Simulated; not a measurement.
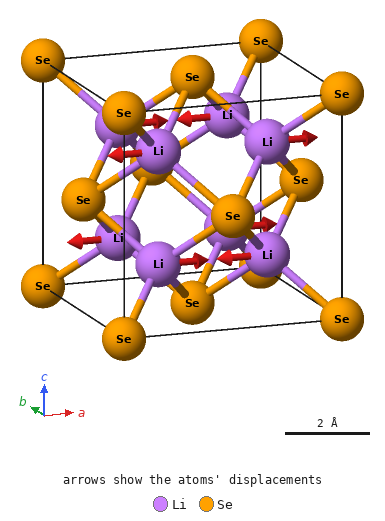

One vibrational mode of a crystal of Li₂Se relaxed at 9 GPa at the zone centre. The red arrows give the relative displacements of the atoms. A ball-and-stick model of the conventional cell (4 times the calculation's cell), seen slightly off an axis. Lengths and directions refer to the drawn axes.

The calculation used an electronic-structure code, DFT PBEsol, scalar-relativistic, plane waves, PAW.

Input file:
```yaml
crystal:
  lattice:
    - [0.0, 2.798941231, 2.798941231]
    - [2.798941231, 0.0, 2.798941231]
    - [2.798941231, 2.798941231, 0.0]
  atoms:
    - { symbol: Li, position: [0.25, 0.25, 0.25] }
    - { symbol: Li, position: [0.75, 0.75, 0.75] }
    - { symbol: Se, position: [0.0, 0.0, 0.0] }
basis:
  ecutwfc: 420
kpoints:
  mp_grid: { grid: [8, 8, 8] }
hamiltonian:
  xc: pbesol
scf:
  occupations: { method: fixed }
output:
  eigenvalues: true
phonons:
  method: dfpt
  dielectric: true
  rigid_motions: translations
  eigenvectors: true
```

Launched with:
```bash
dft run input.yaml --threads 1 --pin off --max-ram 1228MiB --backend cpu --events-out ev --progress --plain --runs-dir out
```

Frequencies are those without the non-analytic (LO–TO) term.

Question: Describe the mode and give its frequency.

Answer: This is the T₂g mode (triply degenerate; one member of the set is drawn) at 439 cm⁻¹, the highest optical level, Raman-active by symmetry. The Se atoms stay at rest; atoms of one kind move against one another, with no net shift of their sublattice.

The PBEsol phonon run behind this took 31 s of wall time on one thread of Intel Xeon 6975P-C (Granite Rapids). The host was shared with other jobs. The program was a development build.
